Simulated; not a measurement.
CaGa2

The calculation's input:

```
crystal:
  lattice:
    - [4.2669308384, 0.0, 0.0]
    - [-2.1334654192, 3.6952705023, 0.0]
    - [0.0, 0.0, 4.4456576847]
  atoms:
    - { symbol: Ga, position: [0.6666666667, 0.3333333333, 0.5] }
    - { symbol: Ga, position: [0.3333333333, 0.6666666667, 0.5] }
    - { symbol: Ca, position: [0.0, 0.0, 0.0] }
hamiltonian:
  xc: pbe
  pseudopotentials: { kind: paw }
kpoints:
  mp_grid: { grid: [7, 7, 6] }
scf:
  occupations: { method: fermi_dirac, width: 0.05 }
output:
  forces: true
  stress: true
  eigenvalues: true
  write_density: true
  write_potential: true
  elf: true
  volumetric_format: npy
```

Launched as:

```sh
dft run input.yaml --threads 2 --pin off --max-ram 5120MiB --backend cpu --events-out ev --progress --plain --runs-dir out
```

Below, planes, directions and counts refer to the conventional cell (a = 4.27 Å, b = 4.27 Å, c = 4.45 Å, α = 90.00°, β = 90.00°, γ = 120.00°).

Space group P6/mmm; a cell that goes back to a database of computed crystals (as listed there, or changed since), not necessarily the ambient phase.

These are results of Kohn-Sham DFT of a periodic cell, PBE, built-in PAW, not measurements.

What will maps of the valence pseudo-density and electron localisation function show?

Ga–Ga (2.46 Å): ρ is about 0.39 e/Å³ halfway; the ELF reaches about 0.55 near the midpoint.
Ca–Ga (3.32 Å): the density is about 0.1 e/Å³ at the midpoint, with its minimum of 0.09 e/Å³ about 1.5 Å from Ca; the ELF is about 0.25 at the midpoint and 0.05 at its lowest between the atoms: no shared electron pair shows on this line.

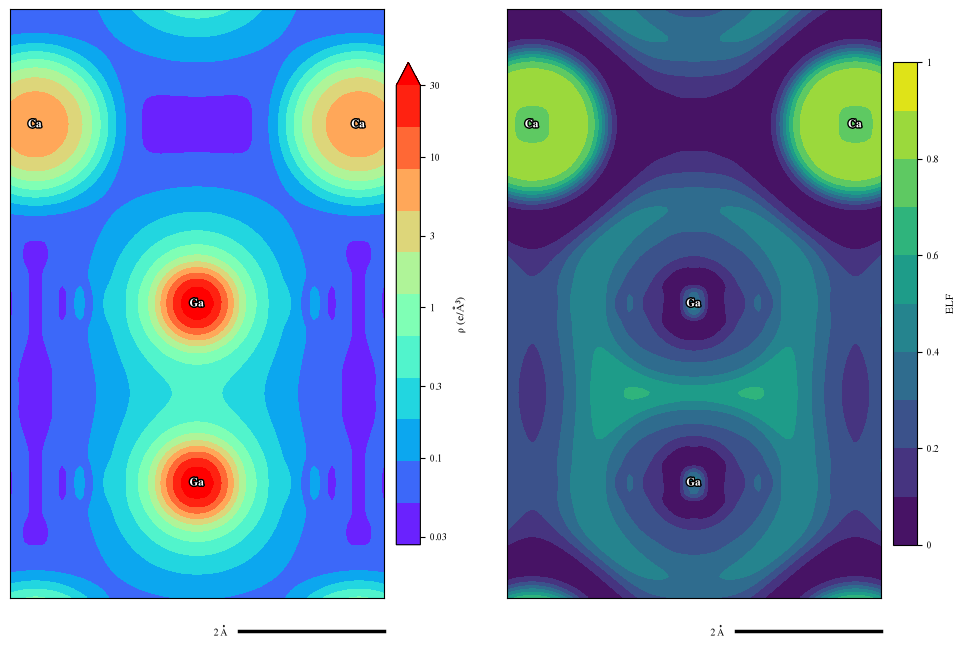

Computed valence pseudo-density and electron localisation function on the (110) plane of the conventional cell, in this order. 

Run time: the PBE single point behind this (3 atoms in its input) took 1.7 s on 2 threads of Arm Neoverse V2, with a peak memory of 0.34 GiB. The host was shared with other jobs. The program was a development build.
